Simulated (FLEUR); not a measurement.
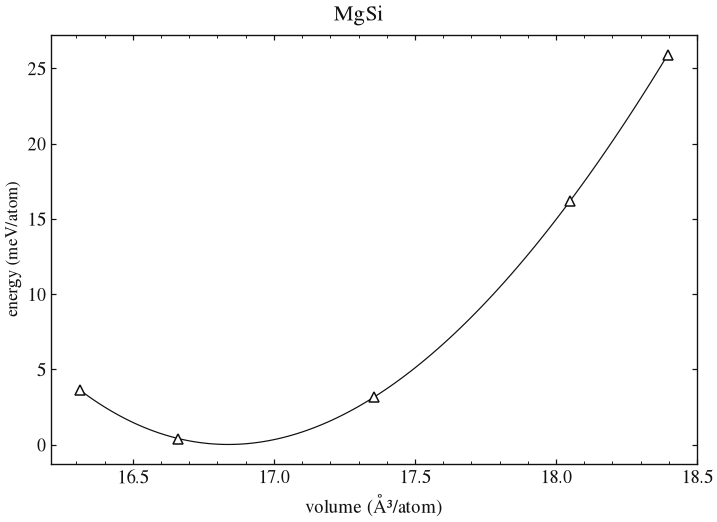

Plotted: energy against volume for MgSi, space group P4/mmm (No. 123).

Cell as given: a = 2.908 Å, b = 2.908 Å, c = 4.103 Å, α = 90.00°, β = 90.00°, γ = 90.00°; 2 atoms.

Method: all-electron LAPW DFT, no spin polarisation; energies at scaled volumes of the given cell, shape and fractions fixed, counted from the fit's minimum, third-order Birch-Murnaghan fit (FLEUR MaX-R8.1 (later development tree)). Level: AM05.

```
         setting                         value
          k mesh                         9×9×7
     occupations                   Fermi–Dirac
  smearing width                       0.05 eV
      potentials                  all electron
program settings  basis FLAPW, kmax 4.1 1/bohr
```

This calculation gives: equilibrium volume 16.84 Å³/atom and bulk modulus 66.9 GPa.

Now the level changes from AM05 to LDA. What happens?

The equilibrium volume falls from 16.84 to 16.47 Å³/atom (−2.2 %) and the bulk modulus rises from 66.9 to 69.0 GPa (+3.1 %).

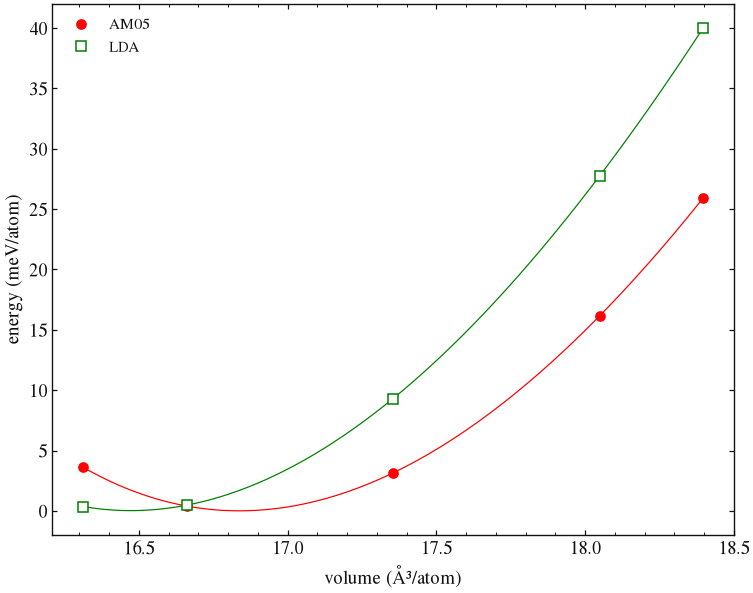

The two results together.

For both, limits of the calculation: the atomic fractions, and in a volume scan the shape, are frozen while scaling, which makes layered, chain and framework solids too stiff.

V0 and the bulk modulus come from third-order Birch–Murnaghan fits.
